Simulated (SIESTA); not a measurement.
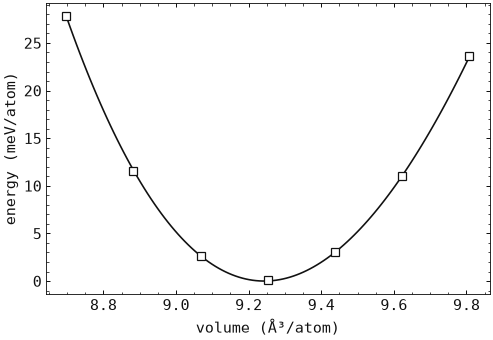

The picture above shows the energy against volume for MnO₂, space group P4_2/mnm (No. 136).

Structure:
```cif
data_structure
_symmetry_space_group_name_H-M 'P 1'
_symmetry_Int_Tables_number 1
_cell_length_a 4.4004
_cell_length_b 4.4004
_cell_length_c 2.8671
_cell_angle_alpha 90.000
_cell_angle_beta 90.000
_cell_angle_gamma 90.000
_cell_volume 55.52
loop_
_atom_site_label
_atom_site_type_symbol
_atom_site_fract_x
_atom_site_fract_y
_atom_site_fract_z
_atom_site_occupancy
Mn1 Mn 0.50000 0.50000 0.50000 1
Mn2 Mn 0.00000 0.00000 0.00000 1
O1 O 0.80492 0.19508 0.50000 1
O2 O 0.69508 0.69508 0.00000 1
O3 O 0.19508 0.80492 0.50000 1
O4 O 0.30492 0.30492 0.00000 1
```

Computed with SIESTA 5.4.2: DFT in numerical atomic orbitals with pseudopotentials, collinear spins; energies at scaled volumes of the given cell, shape and fractions fixed, counted from the fit's minimum, third-order Birch-Murnaghan fit. Level: PBEsol, collinear spin.

- k mesh: 6×6×9
- occupations: Fermi–Dirac
- smearing width: 0.05 eV
- potentials: PseudoDojo 0.4 standard, converted to PSML, two zetas on semicore shells
- program settings: basis DZP, mesh cutoff 800 Ry

This calculation gives: equilibrium volume 9.24 Å³/atom and bulk modulus 246 GPa.

Now O is replaced by F on all its sites, which gives MnF₂ in the same structure. The second calculation uses k mesh 6×6×8. Predict the effect.

The equilibrium volume rises from 9.24 to 13.03 Å³/atom (+41 %) and the bulk modulus falls from 246 to 105 GPa (−57 %).

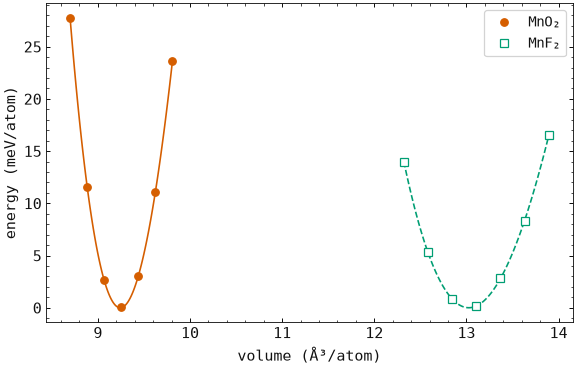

The two results together.

For both, limits of the calculation: mulliken charges of long orbitals; short basis over semicore shells; the atomic fractions, and in a volume scan the shape, are frozen while scaling, which makes layered, chain and framework solids too stiff.

V0 and the bulk modulus come from third-order Birch–Murnaghan fits.

Time and hardware: of two timed runs behind this (PBEsol equation of state; inputs of 6 atoms), the shorter took 22 min of wall time and the longer 25 min, on one thread of Arm Neoverse V1 or Intel Xeon Platinum 8259CL (Skylake/Cascade Lake). The hosts were shared with other jobs.
